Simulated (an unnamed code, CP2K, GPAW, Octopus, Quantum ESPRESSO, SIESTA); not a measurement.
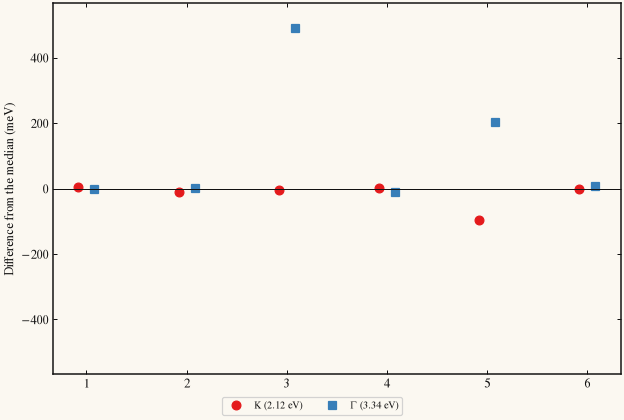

Lowest conduction level at each named k point, counted from the valence-band top at Γ, for MgAl2C2, space group P-3m1 (No. 164), 5 atoms in the cell; a = 3.377 Å, c = 5.817 Å (hexagonal axes). Six programs ran PBE (no spin polarisation, no spin-orbit coupling) on the same cell and 9×9×5 k mesh. The plot shows each result less the median of the plane-wave, real-space and all-electron runs, which the legend gives. The smallest gap over all k points computed is less than these values: 1.64 eV in Quantum ESPRESSO, from the valence top at Γ to the conduction bottom at (0, 0.444, 0.4) in reduced coordinates.

### The programs are unnamed-code LAPW, CP2K, GPAW, Octopus, Quantum ESPRESSO and SIESTA. Which number lies farthest out, and which program is it likely to be?

Number 3, off by +492 meV at Γ; it is CP2K (local basis). The numbers: 1 unnamed-code LAPW; 2 Quantum ESPRESSO; 3 CP2K; 4 Octopus; 5 SIESTA; 6 GPAW.

The plane-wave, real-space and all-electron programs (Quantum ESPRESSO, Octopus, GPAW and unnamed-code LAPW) agree within 19 meV at these points; their potentials differ as well, also in the shells treated as valence. CP2K departs by up to +492 meV (at Γ) and SIESTA departs by up to +205 meV (at Γ).

| program | kind | valence electrons | K (eV) | Γ (eV) |
| --- | --- | --- | --- | --- |
| unnamed-code LAPW | all-electron | – | 2.121 | 3.335 |
| Quantum ESPRESSO | plane waves | 16 | 2.108 | 3.337 |
| CP2K | local basis | 24 | 2.112 | 3.828 |
| Octopus | real-space grid | 24 | 2.118 | 3.325 |
| SIESTA | local basis | 24 | 2.020 | 3.541 |
| GPAW | plane waves | 24 | 2.116 | 3.343 |

Settings. all-electron LAPW, Fermi-Dirac smearing of 0.05 eV (unnamed code). SSSP 1.3 efficiency PBE, 748 eV cutoff, Fermi-Dirac smearing of 0.05 eV (Quantum ESPRESSO 7.5). POTENTIAL_UZH Al GTH-PBE-q3, Mg GTH-PBE-q10, C GTH-PBE-q4; TZVP-MOLOPT-PBE-GTH basis, Fermi-Dirac smearing of 0.05 eV (CP2K 2026.2). pseudodojo_pbe (PseudoDojo 0.5, PBE), Fermi-Dirac smearing of 0.05 eV (Octopus). PseudoDojo 0.4 standard (PBE files), Fermi-Dirac smearing of 0.05 eV (SIESTA). GPAW PAW data sets (gpaw-data 1.2.1), 800 eV cutoff, Fermi-Dirac smearing of 0.05 eV (GPAW 26.7.0).

Forces of over 1 eV/Å show positions far from the minimum, so gaps and moduli don't describe the material at rest. LDA, GGA and most meta-GGA functionals understate gaps. CP2K and SIESTA: the basis of atomic orbitals isn't converged, which shifts gaps and empty levels.

Wall time with 5 atoms in the input: PBE single point in the unnamed code, 9.9 s on 4 threads. The hosts were shared, and the unnamed code was a development build.
